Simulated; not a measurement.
A periodic structure is given below.

Space group P-3m1 (No. 164). a = 2.974 Å, b = 2.974 Å, c = 4.533 Å, α = 90.00°, β = 90.00°, γ = 120.00°
```json
{"atom": "Ti", "site": "1a", "symmetry": "-3m.", "x": "0.0000", "y": "0.0000", "z": "0.0000"}
{"atom": "O", "site": "2d", "symmetry": "3m.", "x": "0.3333", "y": "0.6667", "z": "0.2132"}
```

### Before looking at a picture, describe the arrangement of atoms.

It has the composition TiO2. The structure has P-3m1 (No. 164) symmetry and a primitive hexagonal lattice. The prototype is cadmium iodide (CdI₂, 1T) type. In the cell are 1 Ti, 2 O, which makes 1 formula unit. Ti is coordinated by six O in a distorted octahedral arrangement at 1.97 Å. O sits among three Ti in a trigonal pyramidal arrangement at 1.97 Å. Some metal-metal contacts may not be counted. The contacts within bonding distance build TiO2 layers parallel to (001).

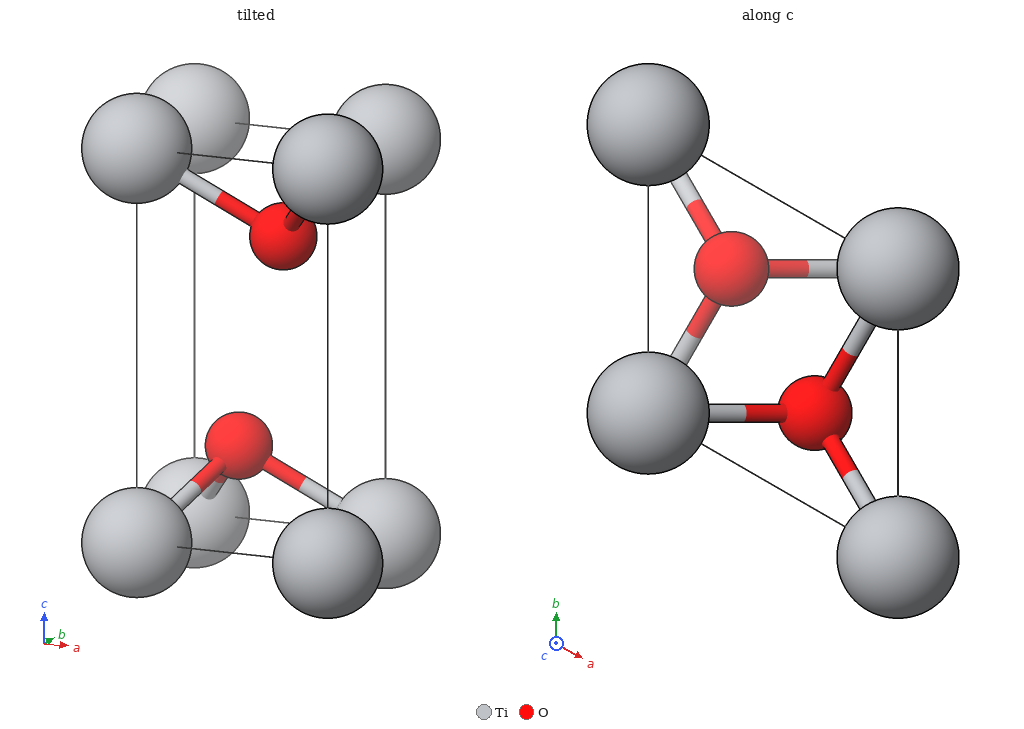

We look at a ball-and-stick model of the crystal slightly off an axis and along the c axis. The wireframe shows the conventional unit cell.

The cell started as a structure as deposited in the Crystallography Open Database, with elements exchanged, so it need not be a known form of the compound. The picture shows the end point of a geometry optimisation with DFT PBE+D3(BJ), scalar-relativistic, plane waves, PAW.

The PBE+D3(BJ) cell relaxation behind this (3 atoms in its input) took 12 s (wall time) on one thread (processor not recorded). The program was a development build.
